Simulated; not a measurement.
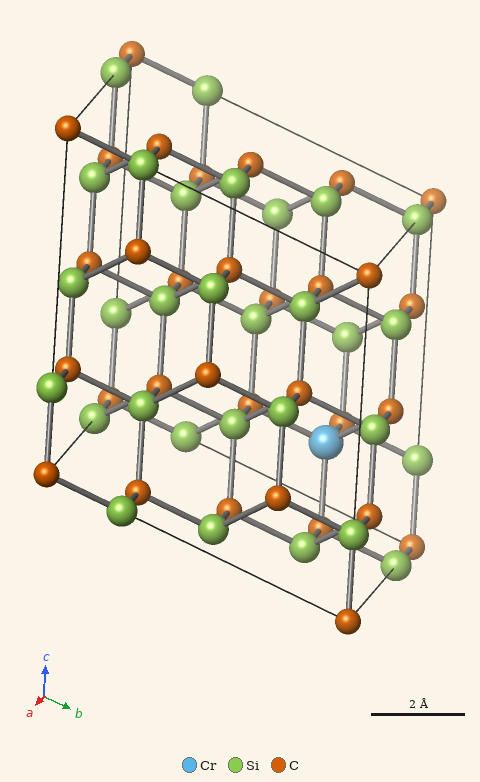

*The structure as given in the input (ball-and-stick view of the cell of the calculation, seen slightly off an axis).*

Near neighbours in the crystal (not all of them lie inside the picture): Cr has 4 C at 1.90 Å; Si has 4 C at 1.90 Å; C has 1 Cr at 1.90 Å and 3 Si at 1.90 Å; C has 4 Si at 1.90 Å.

# CrSi15C16: geometry relaxation (part 1 of 3)

- system: CrSi15C16 (defect cell, 32 atoms in the cell)
- method: DFT PBE, scalar-relativistic, plane waves, PAW, spin-polarised

The structure derives from a Materials Project entry. It belongs to a series of runs on one base structure; here: Cr on a Si site (d), charge +0, atoms relaxed at the host's cell. Figures and captions count atoms from 1; the log counts them from 0 in places.

## What the program printed
```
Engine: dft, aarch64-unknown-linux-gnu
Pseudopotentials: kind: paw
Pseudopotential: Cr, paw, valence charge 14, recommended cutoff 420 eV (normal), Cr.paw
Pseudopotential: Si, paw, valence charge 4, recommended cutoff 420 eV (normal), Si.paw
Pseudopotential: C, paw, valence charge 4, recommended cutoff 420 eV (normal), C.paw
Functional definition: PBE
  parameter kappa = 0.804
  parameter beta = 0.06672455060314922
  exchange = pbe_x(kappa = kappa, mu = beta*pi^2/3)
  correlation = pbe_c(beta = beta)
Crystal: 32 atoms, lattice volume = 336.048 Å³
Basis set: ecut = 420 eV, 6603 PW (Γ), exchange–correlation on 108×108×108 points (8 copies of the dense FFT grid, shifted against one another)
Bands: 103, of which v1, the nominal top of the filled ones, is band 69 counted from 1 (68 counted from 0)
Symmetry: 24 space group operations
Space group: I-43m (ITA 217), of the structure as read, at distance tolerance 7.0e-5 Å
Magnetic group: BNS 217.78 (UNI 1580), of the structure as read, at distance tolerance 7.0e-5 Å
k-points: 2 of 8 (time reversal used)
Non-local potential: Cr, projectors of the file, l = 0: 3, l = 1: 2, l = 2: 3, l = 3: 1
Non-local potential: Si, projectors of the file, l = 0: 2, l = 1: 2, l = 2: 2
Non-local potential: C, projectors of the file, l = 0: 2, l = 1: 2, l = 2: 1
PAW form: soft (Blöchl's): semilocal exchange-correlation on the pseudo side does not see the compensation charge
PAW one-centre angular grid: Cr, 590 points (default); XC on 64 Gauss nodes
PAW one-centre angular grid: Si, 110 points (default); XC on 64 Gauss nodes
PAW one-centre angular grid: C, 110 points (default); XC on 64 Gauss nodes
Initial density: superposition of atomic densities (chi_scale 0.1, normalization cell, long waves kept (reshape's long-wave potential 0.14 eV rms))
Starting moments: Σ|m| = 3 μB on 1 of 32 sites
Initial wavefunctions: pseudopotential atomic-orbital guess
Functional: x = pbe(κ = 0.804, μ = 0.2195149727645171), c = pbe(β = 0.06672455060314922)
SCF iter   1: F=—  HF=-16962.354536 eV  |F-HF|=—  |Δ(HF+E_count)|=         —  Δρ=7.67e-2 (↑7.67e-2 ↓7.64e-2)  dr2=9.54e1  dr2_m=3.69e-1  M=2.000 μB ∫|m|=2.503 μB  β_m=0.30  ethr=3.10e-3  ⟨swp⟩=6.2  Hψ=1810  notcnv=0  defer=32
Mixer restart at iter 1: flushing history
preconditioner: auto → Resta (q_TF=auto, 2.352 Å⁻¹)  ε∞=4.5  [insulator: Δε(μ)=1.451 eV  Ē_g=12.294 eV  σ=0.010 eV  W_gap=1.00  n_scr=78 (ndim 8)  ℏωp=23.1 eV  f_vac=0.000  D(μ)=0.00/eV (n_scr^D=0)  ε∞_Penn≈4.5]
spin=Collinear: Resta preconditioning applied to the charge; magnetization (m = ρ↑ − ρ↓) channel mixes plain (no charge-response kernel on spin).
SCF iter   2: F=—  HF=-16941.869243 eV  |F-HF|=—  |Δ(HF+E_count)|=    2.05e1  Δρ=4.23e-2 (↑4.10e-2 ↓4.23e-2)  dr2=2.83e1  dr2_m=1.37e-1  M=2.000 μB ∫|m|=2.575 μB  β_m=0.47  ethr=3.10e-3  ⟨swp⟩=3.0  Hψ=802  notcnv=0  defer=108
SCF iter   3: F=—  HF=-16933.965986 eV  |F-HF|=—  |Δ(HF+E_count)|=    7.90e0  Δρ=1.32e-2 (↑1.32e-2 ↓1.19e-2)  dr2=1.27e0  dr2_m=5.42e-2  M=2.000 μB ∫|m|=2.512 μB  β_m=0.55  ethr=3.10e-3  ⟨swp⟩=3.0  Hψ=755  notcnv=0  defer=108
SCF iter   4: F=—  HF=-16933.821070 eV  |F-HF|=—  |Δ(HF+E_count)|=   1.45e-1  Δρ=6.10e-3 (↑5.01e-3 ↓6.10e-3)  dr2=3.13e-1  dr2_m=6.85e-3  M=2.000 μB ∫|m|=2.472 μB  β_m=0.62  ethr=9.17e-4  ⟨swp⟩=2.0  Hψ=522  notcnv=0  defer=108
SCF iter   5: F=—  HF=-16933.842524 eV  |F-HF|=—  |Δ(HF+E_count)|=   2.15e-2  Δρ=1.98e-3 (↑1.98e-3 ↓8.23e-4)  dr2=1.13e-2  dr2_m=3.62e-3  M=2.000 μB ∫|m|=2.400 μB  β_m=0.81  ethr=2.27e-4  ⟨swp⟩=3.0  Hψ=650  notcnv=0  defer=108
SCF iter   6: F=—  HF=-16933.852008 eV  |F-HF|=—  |Δ(HF+E_count)|=         —  Δρ=8.62e-4 (↑8.62e-4 ↓5.75e-4)  dr2=1.06e-3  dr2_m=1.37e-3  M=2.000 μB ∫|m|=2.354 μB  β_m=0.81  ethr=8.22e-6  ⟨swp⟩=2.5  Hψ=726  notcnv=0  defer=108
Mixer restart at iter 6: flushing history
SCF iter   7: F=—  HF=-16933.852233 eV  |F-HF|=—  |Δ(HF+E_count)|=   2.25e-4  Δρ=3.62e-4 (↑1.36e-4 ↓3.62e-4)  dr2=5.09e-4  dr2_m=1.02e-4  M=2.000 μB ∫|m|=2.344 μB  β_m=0.86  ethr=7.70e-7  ⟨swp⟩=2.0  Hψ=710  notcnv=0  defer=108
SCF iter   8: F=—  HF=-16933.852378 eV  |F-HF|=—  |Δ(HF+E_count)|=   1.45e-4  Δρ=4.32e-4 (↑4.32e-4 ↓9.57e-5)  dr2=8.46e-4  dr2_m=9.56e-5  M=2.000 μB ∫|m|=2.337 μB  β_m=0.70  ethr=3.69e-7  ⟨swp⟩=2.2  Hψ=711  notcnv=0  defer=108
SCF iter   9: F=—  HF=-16933.852261 eV  |F-HF|=—  |Δ(HF+E_count)|=   1.16e-4  Δρ=3.71e-5 (↑1.56e-5 ↓3.71e-5)  dr2=7.80e-6  dr2_m=8.90e-7  M=2.000 μB ∫|m|=2.335 μB  β_m=0.66  ethr=3.69e-7  ⟨swp⟩=2.0  Hψ=710  notcnv=0  defer=108
SCF iter  10: F=-16933.852261 eV  HF=-16933.852262 eV  |F-HF|=8.82e-7  |Δ(HF+E_count)|=   4.85e-7  Δρ=1.18e-5 (↑9.23e-6 ↓1.18e-5)  dr2=1.27e-6  dr2_m=1.49e-7  M=2.000 μB ∫|m|=2.334 μB  ethr=5.65e-9  ⟨swp⟩=17.0  Hψ=3804  notcnv=0
SCF 1 converged in 10 iterations: F = -16933.852261 eV  dr2 = 1.27e-6
  greatest PAW one-centre occupation: 1.000 electrons in one spin orbital (limit 2), on the Cr atom at site 0 (counted from 0), in its partial waves of l = 0
relax step   1: F+E_penalty+E_count = -16933.85226099 eV  Δ(F+E_penalty+E_count) = +0.000e0 eV  max|allowed force component| = 6.893e-1 eV/Å  Δτ_max = 0.0000 Å  (10 SCF iters, dr2 threshold 1.56e-5 eV, accepted)
Initial density: handed on by an earlier stage of this run
Starting moments: Σ|m| = 3 μB on 1 of 32 sites; this step starts from the density that it was given
Initial wavefunctions: those handed on with the density
iter 1 solved again at ethr=2.30e-5 eV; its pass at ethr=3.10e-3 eV (dr2=3.17e-2 eV) is discarded
SCF iter   1: F=—  HF=-16933.961539 eV  |F-HF|=—  |Δ(HF+E_count)|=         —  Δρ=2.04e-3 (↑2.04e-3 ↓1.42e-3)  dr2=3.22e-2  dr2_m=2.23e-3  M=2.000 μB ∫|m|=2.371 μB  β_m=0.65  ethr=2.30e-5  ⟨swp⟩=1.2  Hψ=1015  notcnv=0  defer=108
preconditioner: auto → Resta (q_TF=auto, 2.352 Å⁻¹)  ε∞=5.1  [insulator: Δε(μ)=1.177 eV  Ē_g=11.423 eV  σ=0.010 eV  W_gap=1.00  n_scr=78 (ndim 8)  ℏωp=23.1 eV  f_vac=0.000  D(μ)=0.00/eV (n_scr^D=0)  ε∞_Penn≈5.1]
spin=Collinear: Resta preconditioning applied to the charge; magnetization (m = ρ↑ − ρ↓) channel mixes plain (no charge-response kernel on spin).
SCF iter   2: F=—  HF=-16933.948992 eV  |F-HF|=—  |Δ(HF+E_count)|=   1.25e-2  Δρ=7.13e-4 (↑6.20e-4 ↓7.13e-4)  dr2=6.71e-3  dr2_m=3.68e-5  M=2.000 μB ∫|m|=2.368 μB  β_m=0.50  ethr=2.30e-5  ⟨swp⟩=2.5  Hψ=720  notcnv=0  defer=108
SCF iter   3: F=—  HF=-16933.953427 eV  |F-HF|=—  |Δ(HF+E_count)|=   4.44e-3  Δρ=3.97e-4 (↑2.40e-4 ↓3.97e-4)  dr2=1.87e-3  dr2_m=8.96e-5  M=2.000 μB ∫|m|=2.371 μB  β_m=0.66  ethr=4.86e-6  ⟨swp⟩=2.5  Hψ=721  notcnv=0  defer=108
SCF iter   4: F=—  HF=-16933.956681 eV  |F-HF|=—  |Δ(HF+E_count)|=   3.25e-3  Δρ=2.15e-4 (↑1.46e-4 ↓2.15e-4)  dr2=8.00e-4  dr2_m=7.12e-6  M=2.000 μB ∫|m|=2.372 μB  β_m=0.83  ethr=1.36e-6  ⟨swp⟩=2.2  Hψ=651  notcnv=0  defer=108
SCF iter   5: F=—  HF=-16933.957113 eV  |F-HF|=—  |Δ(HF+E_count)|=   4.32e-4  Δρ=1.58e-4 (↑1.58e-4 ↓9.31e-5)  dr2=1.56e-4  dr2_m=4.66e-6  M=2.000 μB ∫|m|=2.374 μB  β_m=0.87  ethr=5.80e-7  ⟨swp⟩=3.0  Hψ=775  notcnv=0  defer=108
SCF iter   6: F=—  HF=-16933.957333 eV  |F-HF|=—  |Δ(HF+E_count)|=   2.21e-4  Δρ=5.03e-5 (↑5.03e-5 ↓3.80e-5)  dr2=2.65e-5  dr2_m=2.31e-7  M=2.000 μB ∫|m|=2.374 μB  β_m=0.86  ethr=1.13e-7  ⟨swp⟩=2.0  Hψ=710  notcnv=0  defer=108
SCF iter   7: F=-16933.957356 eV  HF=-16933.957363 eV  |F-HF|=7.27e-6  |Δ(HF+E_count)|=   2.96e-5  Δρ=2.49e-5 (↑2.49e-5 ↓1.74e-5)  dr2=7.67e-6  dr2_m=4.68e-8  M=2.000 μB ∫|m|=2.374 μB  ethr=1.92e-8  ⟨swp⟩=15.5  Hψ=3597  notcnv=0
SCF 2 converged in 7 iterations: F = -16933.957356 eV  dr2 = 7.67e-6
relax step   2: F+E_penalty+E_count = -16933.95735580 eV  Δ(F+E_penalty+E_count) = -1.051e-1 eV  max|allowed force component| = 3.068e-1 eV/Å  Δτ_max = 0.0291 Å  (7 SCF iters, dr2 threshold 2.97e-5 eV, accepted)
SCF iter   1: F=—  HF=-16933.985250 eV  |F-HF|=—  |Δ(HF+E_count)|=         —  Δρ=1.52e-3 (↑1.52e-3 ↓1.08e-3)  dr2=1.74e-2  dr2_m=1.38e-3  M=2.000 μB ∫|m|=2.407 μB  β_m=0.65  ethr=1.14e-4  ⟨swp⟩=3.0  Hψ=702  notcnv=0  defer=108
preconditioner: auto → Resta (q_TF=auto, 2.352 Å⁻¹)  ε∞=5.1  [insulator: Δε(μ)=1.191 eV  Ē_g=11.419 eV  σ=0.010 eV  W_gap=1.00  n_scr=78 (ndim 8)  ℏωp=23.1 eV  f_vac=0.000  D(μ)=0.00/eV (n_scr^D=0)  ε∞_Penn≈5.1]
spin=Collinear: Resta preconditioning applied to the charge; magnetization (m = ρ↑ − ρ↓) channel mixes plain (no charge-response kernel on spin).
SCF iter   2: F=—  HF=-16933.978296 eV  |F-HF|=—  |Δ(HF+E_count)|=   6.95e-3  Δρ=5.33e-4 (↑4.33e-4 ↓5.33e-4)  dr2=3.93e-3  dr2_m=2.98e-5  M=2.000 μB ∫|m|=2.405 μB  β_m=0.52  ethr=1.26e-5  ⟨swp⟩=2.2  Hψ=781  notcnv=0  defer=108
SCF iter   3: F=—  HF=-16933.980480 eV  |F-HF|=—  |Δ(HF+E_count)|=   2.18e-3  Δρ=2.98e-4 (↑1.78e-4 ↓2.98e-4)  dr2=1.17e-3  dr2_m=5.79e-5  M=2.000 μB ∫|m|=2.408 μB  β_m=0.70  ethr=2.85e-6  ⟨swp⟩=2.0  Hψ=710  notcnv=0  defer=108
SCF iter   4: F=—  HF=-16933.981950 eV  |F-HF|=—  |Δ(HF+E_count)|=   1.47e-3  Δρ=1.48e-4 (↑1.01e-4 ↓1.48e-4)  dr2=3.85e-4  dr2_m=3.48e-6  M=2.000 μB ∫|m|=2.410 μB  β_m=0.85  ethr=8.46e-7  ⟨swp⟩=2.0  Hψ=615  notcnv=0  defer=108
SCF iter   5: F=—  HF=-16933.982047 eV  |F-HF|=—  |Δ(HF+E_count)|=   9.70e-5  Δρ=9.03e-5 (↑9.03e-5 ↓5.42e-5)  dr2=5.75e-5  dr2_m=1.47e-6  M=2.000 μB ∫|m|=2.412 μB  β_m=0.93  ethr=2.79e-7  ⟨swp⟩=2.5  Hψ=714  notcnv=0  defer=108
SCF iter   6: F=—  HF=-16933.982123 eV  |F-HF|=—  |Δ(HF+E_count)|=   7.62e-5  Δρ=3.05e-5 (↑3.05e-5 ↓1.57e-5)  dr2=6.57e-6  dr2_m=1.97e-7  M=2.000 μB ∫|m|=2.411 μB  β_m=0.91  ethr=4.17e-8  ⟨swp⟩=2.0  Hψ=718  notcnv=0  defer=108
SCF iter   7: F=—  HF=-16933.982128 eV  |F-HF|=—  |Δ(HF+E_count)|=   4.86e-6  Δρ=3.58e-6 (↑3.58e-6 ↓2.00e-6)  dr2=9.55e-8  dr2_m=6.69e-9  M=2.000 μB ∫|m|=2.411 μB  β_m=0.90  ethr=4.76e-9  ⟨swp⟩=2.2  Hψ=686  notcnv=0  defer=108
SCF iter   8: F=-16933.982128 eV  HF=-16933.982128 eV  |F-HF|=2.34e-8  |Δ(HF+E_count)|=   1.48e-8  Δρ=1.57e-6 (↑1.57e-6 ↓8.64e-7)  dr2=2.52e-8  dr2_m=4.75e-10  M=2.000 μB ∫|m|=2.411 μB  ethr=6.92e-11  ⟨swp⟩=13.0  Hψ=2990  notcnv=0
SCF 3 converged in 8 iterations: F = -16933.982128 eV  dr2 = 2.52e-8
relax step   3: F+E_penalty+E_count = -16933.98212793 eV  Δ(F+E_penalty+E_count) = -2.477e-2 eV  max|allowed force component| = 4.562e-2 eV/Å  Δτ_max = 0.0223 Å  (8 SCF iters, dr2 threshold 5.88e-6 eV, accepted)
SCF iter   1: F=—  HF=-16933.983549 eV  |F-HF|=—  |Δ(HF+E_count)|=         —  Δρ=2.44e-4 (↑2.44e-4 ↓2.38e-4)  dr2=7.32e-4  dr2_m=1.51e-5  M=2.000 μB ∫|m|=2.414 μB  β_m=0.65  ethr=6.12e-6  ⟨swp⟩=3.0  Hψ=781  notcnv=0  defer=108
preconditioner: auto → Resta (q_TF=auto, 2.352 Å⁻¹)  ε∞=5.1  [insulator: Δε(μ)=1.167 eV  Ē_g=11.419 eV  σ=0.010 eV  W_gap=1.00  n_scr=78 (ndim 8)  ℏωp=23.1 eV  f_vac=0.000  D(μ)=0.00/eV (n_scr^D=0)  ε∞_Penn≈5.1]
spin=Collinear: Resta preconditioning applied to the charge; magnetization (m = ρ↑ − ρ↓) channel mixes plain (no charge-response kernel on spin).
SCF iter   2: F=—  HF=-16933.983274 eV  |F-HF|=—  |Δ(HF+E_count)|=   2.75e-4  Δρ=7.62e-5 (↑6.55e-5 ↓7.62e-5)  dr2=1.22e-4  dr2_m=1.37e-6  M=2.000 μB ∫|m|=2.414 μB  β_m=0.57  ethr=5.30e-7  ⟨swp⟩=2.0  Hψ=630  notcnv=0  defer=108
SCF iter   3: F=—  HF=-16933.983264 eV  |F-HF|=—  |Δ(HF+E_count)|=   9.80e-6  Δρ=3.17e-5 (↑3.14e-5 ↓3.17e-5)  dr2=1.85e-5  dr2_m=6.47e-7  M=2.000 μB ∫|m|=2.415 μB  β_m=0.68  ethr=8.86e-8  ⟨swp⟩=2.0  Hψ=512  notcnv=0  defer=108
SCF iter   4: F=—  HF=-16933.983261 eV  |F-HF|=—  |Δ(HF+E_count)|=   2.87e-6  Δρ=8.81e-6 (↑7.75e-6 ↓8.81e-6)  dr2=1.47e-6  dr2_m=1.08e-8  M=2.000 μB ∫|m|=2.415 μB  β_m=0.79  ethr=1.34e-8  ⟨swp⟩=2.0  Hψ=590  notcnv=0  defer=108
SCF iter   5: F=—  HF=-16933.983261 eV  |F-HF|=—  |Δ(HF+E_count)|=   4.07e-7  Δρ=8.64e-6 (↑8.64e-6 ↓3.88e-6)  dr2=4.35e-7  dr2_m=2.03e-8  M=2.000 μB ∫|m|=2.415 μB  β_m=0.66  ethr=1.06e-9  ⟨swp⟩=2.0  Hψ=685  notcnv=0  defer=108
SCF iter   6: F=—  HF=-16933.983261 eV  |F-HF|=—  |Δ(HF+E_count)|=   1.51e-7  Δρ=2.58e-6 (↑2.58e-6 ↓1.89e-6)  dr2=8.25e-8  dr2_m=6.19e-10  M=2.000 μB ∫|m|=2.415 μB  β_m=0.83  ethr=3.15e-10  ⟨swp⟩=2.0  Hψ=683  notcnv=0  defer=108
SCF iter   7: F=—  HF=-16933.983261 eV  |F-HF|=—  |Δ(HF+E_count)|=   1.79e-7  Δρ=7.39e-7 (↑6.75e-7 ↓7.39e-7)  dr2=9.37e-9  dr2_m=8.00e-11  M=2.000 μB ∫|m|=2.415 μB  β_m=0.91  ethr=5.98e-11  ⟨swp⟩=2.5  Hψ=688  notcnv=0  defer=108
SCF iter   8: F=-16933.983261 eV  HF=-16933.983261 eV  |F-HF|=4.15e-9  |Δ(HF+E_count)|=   6.78e-9  Δρ=6.19e-7 (↑6.19e-7 ↓4.55e-7)  dr2=4.56e-9  dr2_m=2.94e-11  M=2.000 μB ∫|m|=2.415 μB  ethr=6.79e-12  ⟨swp⟩=11.0  Hψ=2721  notcnv=0
SCF 4 converged in 8 iterations: F = -16933.983261 eV  dr2 = 4.56e-9
relax step   4: F+E_penalty+E_count = -16933.98326128 eV  Δ(F+E_penalty+E_count) = -1.133e-3 eV  max|allowed force component| = 1.318e-2 eV/Å  Δτ_max = 0.0027 Å  (8 SCF iters, accepted)
```

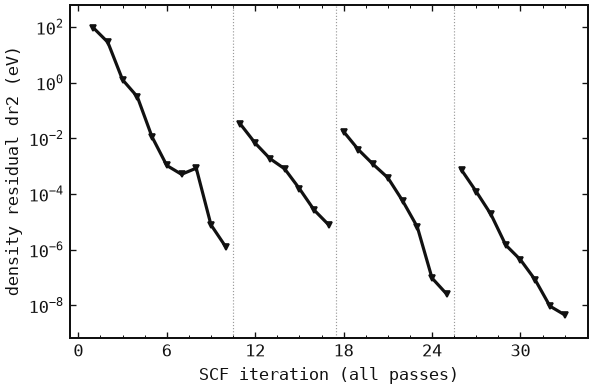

*Convergence of the self-consistent field: density residual dr2 against the SCF iteration. The dotted lines part the SCF passes of the relaxation: geometry steps, rejected trials and re-solves on a re-selected basis.*

The passes take 10, 7, 8 and 8 iterations.

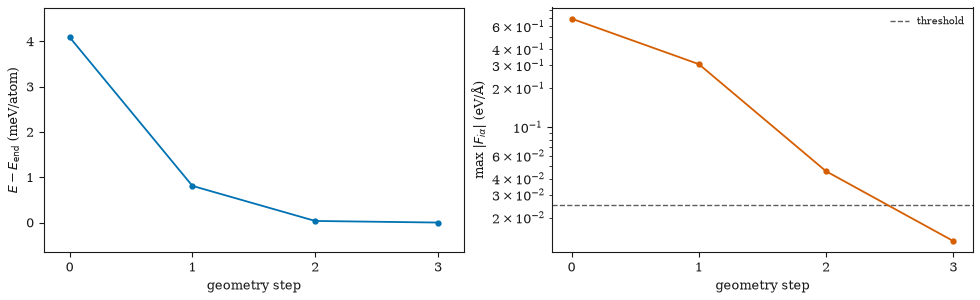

*Progress of the relaxation, step by step (the first geometry is step 0 here and step 1 in the log).*

The PBE relaxation behind this (32 atoms in its input) took 58 s on 4 threads of Arm Neoverse N1, with a peak memory of 0.99 GiB. Command: `dft run input.yaml --threads 4 --pin off --max-ram 6144MiB --backend cpu --events-out ev --progress --plain --runs-dir out`. The machine was shared with other jobs. The program was a development build.
